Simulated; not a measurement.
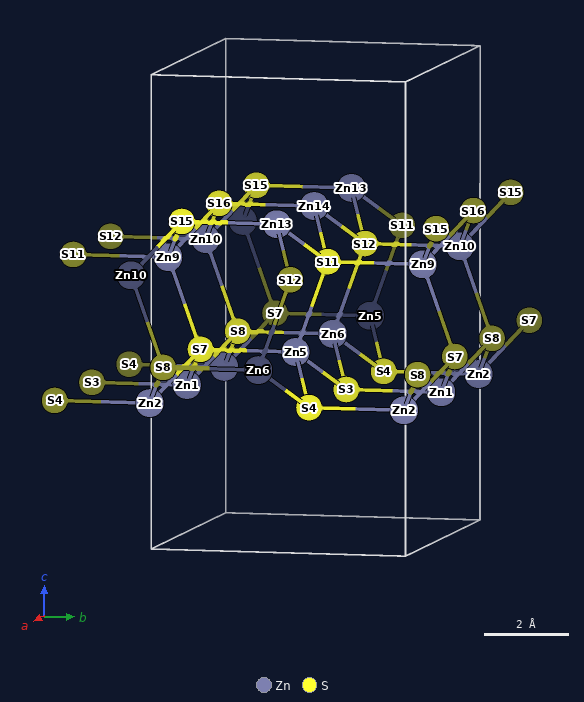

The structure as given in the input (ball-and-stick view of the cell of the calculation, with the vacuum cut short, seen slightly off an axis; neighbours outside the cell are drawn fainter; atoms are numbered from 1 in the order of the input). An atom can appear more than once, as a periodic image. Near neighbours in the periodic cell (some may lie outside the picture): Zn has 3 S at 2.33 Å; S has 3 Zn at 2.33 Å; Zn has 4 S at 2.33 Å; S has 4 Zn at 2.33 Å.

## ZnS: geometry relaxation (part 1 of 3)

ZnS (slab, 16 atoms in the cell), computed with DFT PBE+D3(BJ), scalar-relativistic, plane waves, PAW, no spin polarisation.

The structure derives from an entry of the Crystallography Open Database. The input holds or restrains some coordinates. It belongs to a series of runs on one base structure; here: clean slab, lower planes held. Figures and captions count atoms from 1; the log counts them from 0 in places.

The input
```yaml
crystal:
  lattice:
    - [7.5878855742, 0.0, 0.0]
    - [0.0, 6.2354893669, 0.0]
    - [0.0, 0.0, 20.3808677788]
  atoms:
    - { symbol: Zn, position: [0.5, 0.9943873708, 0.3925249939] }
    - { symbol: Zn, position: [0.0, 0.9943873708, 0.3925249939] }
    - { symbol: S, position: [0.5, 0.6206126292, 0.3925249939] }
    - { symbol: S, position: [0.0, 0.6206126292, 0.3925249939] }
    - { symbol: Zn, position: [0.75, 0.4943873708, 0.4462624969] }
    - { symbol: Zn, position: [0.25, 0.4943873708, 0.4462624969] }
    - { symbol: S, position: [0.75, 0.1206126292, 0.4462624969] }
    - { symbol: S, position: [0.25, 0.1206126292, 0.4462624969] }
    - { symbol: Zn, position: [0.75, 0.9943873708, 0.5537375031] }
    - { symbol: Zn, position: [0.25, 0.9943873708, 0.5537375031] }
    - { symbol: S, position: [0.75, 0.6206126292, 0.5537375031] }
    - { symbol: S, position: [0.25, 0.6206126292, 0.5537375031] }
    - { symbol: Zn, position: [0.0, 0.4943873708, 0.6074750061] }
    - { symbol: Zn, position: [0.5, 0.4943873708, 0.6074750061] }
    - { symbol: S, position: [0.0, 0.1206126292, 0.6074750061] }
    - { symbol: S, position: [0.5, 0.1206126292, 0.6074750061] }
basis:
  ecutwfc: 420
kpoints:
  mp_grid: { grid: [2, 3, 1] }
hamiltonian:
  xc: pbe
  dispersion: d3bj
scf:
  occupations: { method: gaussian, width: 0.05 }
output:
  forces: true
  eigenvalues: true
  write_density: true
  write_potential: true
  elf: true
  volumetric_format: npy
relax:
  adjacent_minimum: "off"
  f_tol: 0.03
  max_steps: 70
  constraints: [{ sites: [0, 1, 2, 3, 4, 5, 6, 7] }]
efield:
  axis: 3
  dipole_correction: true
  ramp_width: 0.04
```

Machine: 4 threads of Intel Xeon (Sapphire Rapids), 16 GiB of memory available, shared host.

Launch command:
```bash
dft run input.yaml --threads 4 --pin off --max-ram 12288MiB --backend cpu --events-out ev --progress --plain --runs-dir out
```

The program's output
```
Engine: dft, x86_64-unknown-linux-gnu
Pseudopotentials: kind: paw
Pseudopotential: Zn, paw, valence charge 12, recommended cutoff 420 eV (normal), Zn.paw
Pseudopotential: S, paw, valence charge 6, recommended cutoff 420 eV (normal), S.paw
Functional definition: PBE
  parameter kappa = 0.804
  parameter beta = 0.06672455060314922
  exchange = pbe_x(kappa = kappa, mu = beta*pi^2/3)
  correlation = pbe_c(beta = beta)
Crystal: 16 atoms, lattice volume = 964.304 Å³
Basis set: ecut = 420 eV, 18881 PW (Γ), exchange–correlation on 108×90×288 points (8 copies of the dense FFT grid, shifted against one another)
Bands: 88, of which v1, the nominal top of the filled ones, is band 72 counted from 1 (71 counted from 0)
Symmetry: 4 space group operations
k-points: 4 of 6 (time reversal used)
Non-local potential: Zn, projectors of the file, l = 0: 2, l = 1: 2, l = 2: 3, l = 3: 1
Non-local potential: S, projectors of the file, l = 0: 2, l = 1: 2, l = 2: 2
PAW form: soft (Blöchl's): semilocal exchange-correlation on the pseudo side does not see the compensation charge
PAW one-centre angular grid: Zn, 590 points (default); XC on 64 Gauss nodes
PAW one-centre angular grid: S, 110 points (default); XC on 64 Gauss nodes
Initial density: superposition of atomic densities (neutral atoms: chi_scale 0, normalization atom), corrected by the library's trained network
Initial wavefunctions: pseudopotential atomic-orbital guess
Functional: x = pbe(κ = 0.804, μ = 0.2195149727645171), c = pbe(β = 0.06672455060314922)
SCF iter   1: F=—  HF=-33781.064568 eV  |F-HF|=—  |Δ(HF+E_count)|=         —  Δρ=7.66e-4  dr2=7.00e-3  ethr=1.77e-3  p=0.000 e·Å  D=3.42e-14 V/Å  ΔV_dip=-0.00 eV  dr2_dipole=2.28e-9  V_vac-E_F(+/−)=4.46/4.46 eV  ⟨swp⟩=8.2  Hψ=1710  notcnv=0  defer=20
efield: sawtooth ramp at fractional position 0.9800 (placed from the atoms, in the widest stretch of the axis that holds none; the zero of the levels goes with the place), width 0.0400; the density the first Hamiltonian is built on has a dipole p = 0.000 e·Å; the dipole correction subtracts the counter field D = 3.42e-14 V/Å, which shifts the + side's vacuum level by -0.00 eV against the − side's; the planar-averaged density in the ramp window peaks in size at 4.4e-6 e/Å³
preconditioner: auto → Resta (q_TF=auto, 1.987 Å⁻¹)  ε∞=3.1  [insulator: Δε(μ)=1.348 eV  Ē_g=9.942 eV  σ=0.050 eV  W_gap=1.00  n_scr=118 (ndim 8)  ℏωp=14.3 eV  f_vac=0.625  D(μ)=0.00/eV (n_scr^D=0)  ε∞_Penn≈3.1  vacuum switching on, ρ_ref=7.2e-3 e/Å³]
SCF iter   2: F=—  HF=-33781.067365 eV  |F-HF|=—  |Δ(HF+E_count)|=   2.80e-3  Δρ=3.95e-4  dr2=1.57e-3  ethr=4.86e-6  p=-0.000 e·Å  D=-4.13e-6 V/Å  ΔV_dip=0.00 eV  dr2_dipole=1.03e-9  V_vac-E_F(+/−)=4.45/4.45 eV  ⟨swp⟩=2.0  Hψ=696  notcnv=0  defer=35
SCF iter   3: F=—  HF=-33781.067590 eV  |F-HF|=—  |Δ(HF+E_count)|=   2.25e-4  Δρ=1.90e-4  dr2=3.61e-4  ethr=1.09e-6  p=0.000 e·Å  D=8.43e-7 V/Å  ΔV_dip=-0.00 eV  dr2_dipole=2.04e-10  V_vac-E_F(+/−)=4.44/4.44 eV  ⟨swp⟩=2.0  Hψ=570  notcnv=0  defer=35
SCF iter   4: F=—  HF=-33781.067737 eV  |F-HF|=—  |Δ(HF+E_count)|=   1.47e-4  Δρ=7.16e-5  dr2=5.26e-5  ethr=2.51e-7  p=0.000 e·Å  D=3.91e-6 V/Å  ΔV_dip=-0.00 eV  dr2_dipole=5.91e-10  V_vac-E_F(+/−)=4.43/4.43 eV  ⟨swp⟩=2.0  Hψ=592  notcnv=0  defer=35
iter 5 did not close the SCF: its close was put off for the readings that it lacked (scf_convergence_deferred on its scf_iter line)
SCF iter   5: F=-33781.067744 eV  HF=-33781.067740 eV  |F-HF|=4.43e-6  |Δ(HF+E_count)|=   3.45e-6  Δρ=2.20e-5  dr2=6.66e-6  ethr=3.65e-8  p=-0.000 e·Å  D=-3.37e-8 V/Å  ΔV_dip=0.00 eV  dr2_dipole=4.93e-13  V_vac-E_F(+/−)=4.43/4.43 eV  ⟨swp⟩=2.0  Hψ=592  notcnv=0  defer=35
SCF iter   6: F=-33781.067747 eV  HF=-33781.067746 eV  |F-HF|=8.34e-7  |Δ(HF+E_count)|=   5.74e-6  Δρ=7.82e-6  dr2=7.67e-7  ethr=4.62e-9  p=-0.000 e·Å  D=-6.31e-7 V/Å  ΔV_dip=0.00 eV  dr2_dipole=7.26e-11  V_vac-E_F(+/−)=4.43/4.43 eV  ⟨swp⟩=21.0  Hψ=3567  notcnv=0
SCF 1 converged in 6 iterations: F = -33781.067747 eV  dr2 = 7.67e-7
  greatest PAW one-centre occupation: 0.985 electrons in one spin orbital (limit 2), on the Zn atom at site 1 (counted from 0), in its partial waves of l = 2
relax step   1: F+E_penalty+E_count = -33781.06774661 eV  Δ(F+E_penalty+E_count) = +0.000e0 eV  max|allowed force component| = 1.206e0 eV/Å  Δτ_max = 0.0000 Å  (6 SCF iters, dr2 threshold 2.25e-5 eV, accepted)
Initial density: handed on by an earlier stage of this run
Initial wavefunctions: those handed on with the density
iter 1 solved again at ethr=8.41e-5 eV; its pass at ethr=3.10e-3 eV (dr2=1.21e-1 eV) is discarded
SCF iter   1: F=—  HF=-33781.672183 eV  |F-HF|=—  |Δ(HF+E_count)|=         —  Δρ=2.92e-3  dr2=1.17e-1  ethr=8.41e-5  p=-0.000 e·Å  D=-2.75e-6 V/Å  ΔV_dip=0.00 eV  dr2_dipole=1.98e-3  V_vac-E_F(+/−)=4.35/4.35 eV  ⟨swp⟩=1.2  Hψ=1419  notcnv=0  defer=48
efield: sawtooth ramp at fractional position 0.9800 (handed on by an earlier solve), width 0.0400; the density the first Hamiltonian is built on has a dipole p = -0.000 e·Å; the dipole correction subtracts the counter field D = -2.75e-6 V/Å, which shifts the + side's vacuum level by +0.00 eV against the − side's; the planar-averaged density in the ramp window peaks in size at 3.0e-6 e/Å³
preconditioner: auto → Resta (q_TF=auto, 1.987 Å⁻¹)  ε∞=3.1  [insulator: Δε(μ)=1.549 eV  Ē_g=9.969 eV  σ=0.050 eV  W_gap=1.00  n_scr=118 (ndim 8)  ℏωp=14.3 eV  f_vac=0.629  D(μ)=0.00/eV (n_scr^D=0)  ε∞_Penn≈3.1  vacuum switching on, ρ_ref=7.2e-3 e/Å³]
SCF iter   2: F=—  HF=-33781.652597 eV  |F-HF|=—  |Δ(HF+E_count)|=   1.96e-2  Δρ=1.58e-3  dr2=2.75e-2  ethr=8.14e-5  p=-0.029 e·Å  D=-5.36e-3 V/Å  ΔV_dip=0.11 eV  dr2_dipole=4.41e-4  V_vac-E_F(+/−)=4.47/4.36 eV  ⟨swp⟩=2.0  Hψ=412  notcnv=0  defer=48
SCF iter   3: F=—  HF=-33781.648810 eV  |F-HF|=—  |Δ(HF+E_count)|=   3.79e-3  Δρ=3.39e-4  dr2=1.59e-3  ethr=1.91e-5  p=-0.055 e·Å  D=-1.02e-2 V/Å  ΔV_dip=0.21 eV  dr2_dipole=1.78e-6  V_vac-E_F(+/−)=4.58/4.37 eV  ⟨swp⟩=2.0  Hψ=592  notcnv=0  defer=48
SCF iter   4: F=—  HF=-33781.648895 eV  |F-HF|=—  |Δ(HF+E_count)|=   8.48e-5  Δρ=2.57e-4  dr2=4.57e-4  ethr=1.10e-6  p=-0.058 e·Å  D=-1.08e-2 V/Å  ΔV_dip=0.22 eV  dr2_dipole=2.53e-5  V_vac-E_F(+/−)=4.60/4.38 eV  ⟨swp⟩=2.0  Hψ=590  notcnv=0  defer=48
SCF iter   5: F=—  HF=-33781.648733 eV  |F-HF|=—  |Δ(HF+E_count)|=   1.61e-4  Δρ=7.56e-5  dr2=4.73e-5  ethr=3.18e-7  p=-0.060 e·Å  D=-1.13e-2 V/Å  ΔV_dip=0.23 eV  dr2_dipole=9.83e-7  V_vac-E_F(+/−)=4.61/4.37 eV  ⟨swp⟩=2.0  Hψ=549  notcnv=0  defer=48
SCF iter   6: F=-33781.648753 eV  HF=-33781.648755 eV  |F-HF|=2.31e-6  |Δ(HF+E_count)|=   2.19e-5  Δρ=2.19e-5  dr2=7.73e-6  ethr=3.28e-8  p=-0.062 e·Å  D=-1.17e-2 V/Å  ΔV_dip=0.24 eV  dr2_dipole=5.63e-7  V_vac-E_F(+/−)=4.61/4.37 eV  ⟨swp⟩=22.0  Hψ=4148  notcnv=0
SCF 2 converged in 6 iterations: F = -33781.648753 eV  dr2 = 7.73e-6
relax step   2: F+E_penalty+E_count = -33781.64875279 eV  Δ(F+E_penalty+E_count) = -5.810e-1 eV  max|allowed force component| = 7.187e-1 eV/Å  Δτ_max = 0.1949 Å  (6 SCF iters, dr2 threshold 9.09e-5 eV, accepted)
SCF iter   1: F=—  HF=-33781.959399 eV  |F-HF|=—  |Δ(HF+E_count)|=         —  Δρ=2.49e-3  dr2=8.79e-2  ethr=6.88e-4  p=-0.062 e·Å  D=-1.17e-2 V/Å  ΔV_dip=0.24 eV  dr2_dipole=3.05e-3  V_vac-E_F(+/−)=4.59/4.35 eV  ⟨swp⟩=4.5  Hψ=1220  notcnv=0  defer=41
efield: sawtooth ramp at fractional position 0.9800 (handed on by an earlier solve), width 0.0400; the density the first Hamiltonian is built on has a dipole p = -0.062 e·Å; the dipole correction subtracts the counter field D = -1.17e-2 V/Å, which shifts the + side's vacuum level by +0.24 eV against the − side's; the planar-averaged density in the ramp window peaks in size at 2.1e-6 e/Å³
preconditioner: auto → Resta (q_TF=auto, 1.987 Å⁻¹)  ε∞=3.0  [insulator: Δε(μ)=1.629 eV  Ē_g=10.027 eV  σ=0.050 eV  W_gap=1.00  n_scr=118 (ndim 8)  ℏωp=14.3 eV  f_vac=0.631  D(μ)=0.00/eV (n_scr^D=0)  ε∞_Penn≈3.0  vacuum switching on, ρ_ref=7.3e-3 e/Å³]
SCF iter   2: F=—  HF=-33781.946705 eV  |F-HF|=—  |Δ(HF+E_count)|=   1.27e-2  Δρ=1.35e-3  dr2=2.01e-2  ethr=6.10e-5  p=-0.095 e·Å  D=-1.78e-2 V/Å  ΔV_dip=0.36 eV  dr2_dipole=1.47e-4  V_vac-E_F(+/−)=4.71/4.35 eV  ⟨swp⟩=2.0  Hψ=475  notcnv=0  defer=42
SCF iter   3: F=—  HF=-33781.945165 eV  |F-HF|=—  |Δ(HF+E_count)|=   1.54e-3  Δρ=3.24e-4  dr2=1.82e-3  ethr=1.40e-5  p=-0.104 e·Å  D=-1.94e-2 V/Å  ΔV_dip=0.40 eV  dr2_dipole=2.68e-4  V_vac-E_F(+/−)=4.76/4.36 eV  ⟨swp⟩=2.0  Hψ=598  notcnv=0  defer=42
SCF iter   4: F=—  HF=-33781.945218 eV  |F-HF|=—  |Δ(HF+E_count)|=   5.31e-5  Δρ=2.00e-4  dr2=3.28e-4  ethr=1.27e-6  p=-0.117 e·Å  D=-2.20e-2 V/Å  ΔV_dip=0.45 eV  dr2_dipole=1.04e-5  V_vac-E_F(+/−)=4.80/4.35 eV  ⟨swp⟩=2.0  Hψ=584  notcnv=0  defer=42
SCF iter   5: F=—  HF=-33781.945136 eV  |F-HF|=—  |Δ(HF+E_count)|=   8.17e-5  Δρ=6.68e-5  dr2=3.54e-5  ethr=2.28e-7  p=-0.116 e·Å  D=-2.18e-2 V/Å  ΔV_dip=0.44 eV  dr2_dipole=3.50e-8  V_vac-E_F(+/−)=4.80/4.36 eV  ⟨swp⟩=2.0  Hψ=569  notcnv=0  defer=42
SCF iter   6: F=-33781.945142 eV  HF=-33781.945148 eV  |F-HF|=5.79e-6  |Δ(HF+E_count)|=   1.14e-5  Δρ=2.82e-5  dr2=1.01e-5  ethr=2.24e-8  p=-0.117 e·Å  D=-2.19e-2 V/Å  ΔV_dip=0.45 eV  dr2_dipole=2.12e-6  V_vac-E_F(+/−)=4.80/4.36 eV  ⟨swp⟩=21.8  Hψ=4055  notcnv=0
SCF 3 converged in 6 iterations: F = -33781.945142 eV  dr2 = 1.01e-5
relax step   3: F+E_penalty+E_count = -33781.94514172 eV  Δ(F+E_penalty+E_count) = -2.964e-1 eV  max|allowed force component| = 3.122e-1 eV/Å  Δτ_max = 0.1948 Å  (6 SCF iters, dr2 threshold 3.23e-5 eV, accepted)
```
